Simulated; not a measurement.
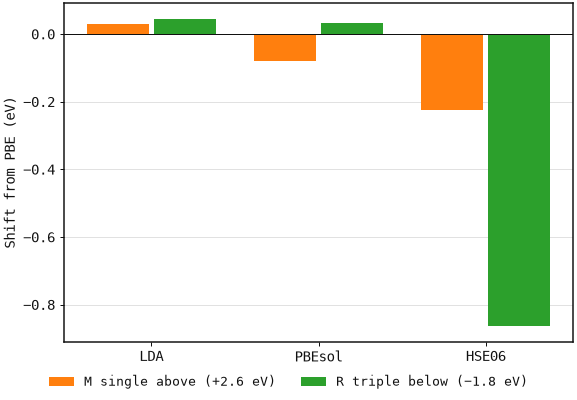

Levels near the Fermi level of simple cubic As, space group Pm-3m (No. 221), 1 atom in the cell (cubic a = 2.704 Å), a metal, by four methods on one cell, as shifts from PBE. Each level is counted from the Fermi level of its run and named by k point, degeneracy (spin aside) and side; the legend gives its PBE energy.

Which method departs most from PBE, and how?

HSE06: it moves M single above by −0.23 eV and R triple below by −0.86 eV. Exact exchange pushes filled levels down from the Fermi level and so widens the occupied bands. At these levels the other methods stay within 0.08 eV of PBE.

```csv
method,M single above (eV),R triple below (eV)
LDA,2.60,−1.74
PBE,2.56,−1.79
PBEsol,2.48,−1.75
HSE06,2.34,−2.65
```

Settings. LDA: built-in PAW, 10×10×10 k mesh, 420 eV cutoff, Fermi-Dirac smearing of 0.05 eV. PBE: built-in PAW, 10×10×10 k mesh, 420 eV cutoff, Fermi-Dirac smearing of 0.05 eV. PBEsol: built-in PAW, 10×10×10 k mesh, 420 eV cutoff, Fermi-Dirac smearing of 0.05 eV. HSE06: built-in PAW, 6×6×6 k mesh, 420 eV cutoff, Fermi-Dirac smearing of 0.05 eV. No run carries moments or holds spin-orbit coupling.

Spin-orbit coupling is left out, which matters for As. This isn't the form of As at room conditions, which is rhombohedral. LDA, PBEsol and HSE06: the PAW data sets were made with another functional. HSE06: the k mesh is coarse, so the values aren't converged, least of all with exact exchange. The meshes or smearings differ, which moves the Fermi levels by some hundredths of an eV or more.

Wall-clock times: PBEsol single point, 3.1 s on 2 threads; PBE single point, 3.5 s on 2 threads; LDA single point, 4.6 s on 2 threads; HSE06 single point, 12 s on one NVIDIA H100 GPU, with 2 threads. They ran on 2 threads of AMD EPYC 7R13 (Zen 3) or Intel Xeon at 2.5 GHz (Skylake/Cascade Lake), plus one NVIDIA H100 GPU for one of the runs. Each time covers all that its run computed. The hosts were shared, so the times are rough. The program was a development build.
